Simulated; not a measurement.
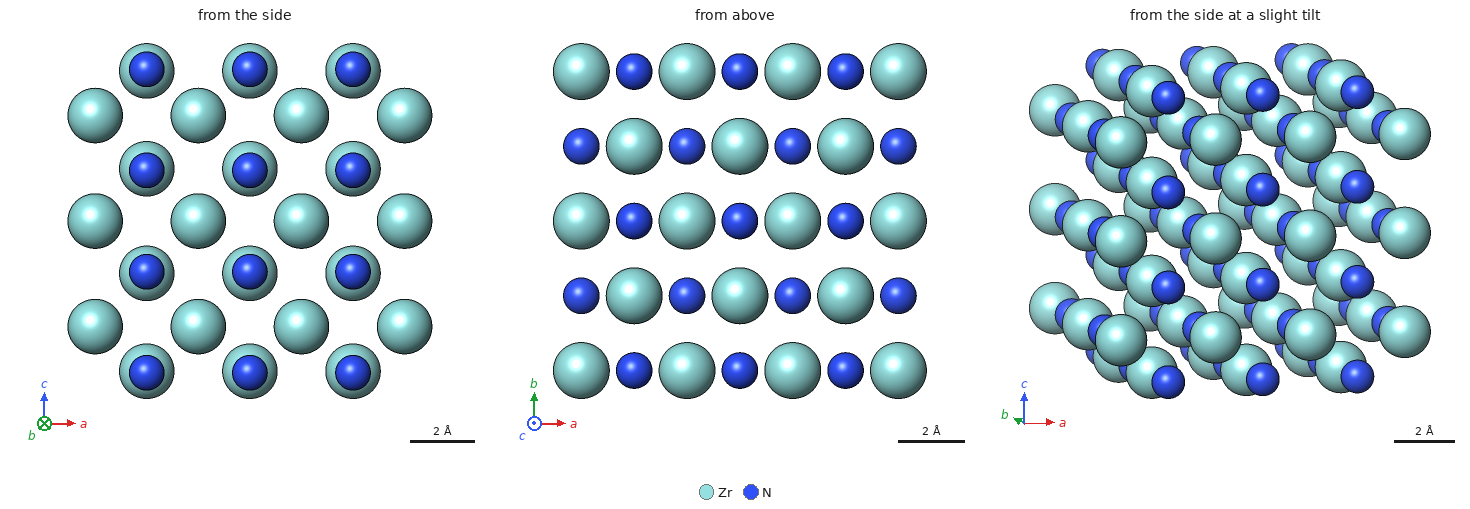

A spheres-only picture of a periodic slab, seen from the side, from above and from the side at a slight tilt. The surface normal points up in side views; the vacuum is left out. 3×2 cells are drawn in the plane, with atoms at the edges repeated.

The cell holds 7 Zr, 7 N. The slab was cut from bulk ZrN (Fm-3m).

**Give the termination of both faces.**

The top face ends in N and Zr, the bottom face in N and Zr. The two faces are alike.

**What height do the atoms span?**

About 10 Å from the lowest to the highest atom.

**Count the planes and say what each contains, starting at the top.**

Seven planes: ZrN / ZrN / ZrN / ZrN / ZrN / ZrN / ZrN.

**Index the surface.**

(1 1 0).

Level of theory: DFT PBE, scalar-relativistic, plane waves, PAW. Settings were E_cut = 420 eV, Brillouin-zone sampling on an 11×8×1 mesh, Gaussian smearing of 0.1 eV, no spin polarisation.

**Predict the work functions of both surfaces.**

2.82 eV on both faces.

Its origin is a structure based on an entry of the Crystallography Open Database, from which, or from its relaxed cell, a slab was cut. The atoms were relaxed in a fixed cell with DFT PBE, scalar-relativistic, plane waves, PAW.

The PBE relaxation behind this (14 atoms in its input) took 3.3 min of wall time on one thread of virtual AMD Turin (Zen 5), with a peak memory of 0.98 GiB. Command: `dft run input.yaml --threads 1 --pin off --max-ram 2560MiB --backend cpu --events-out ev --progress --plain --runs-dir out`. The host was shared, so the time is rough. The program was a development build.
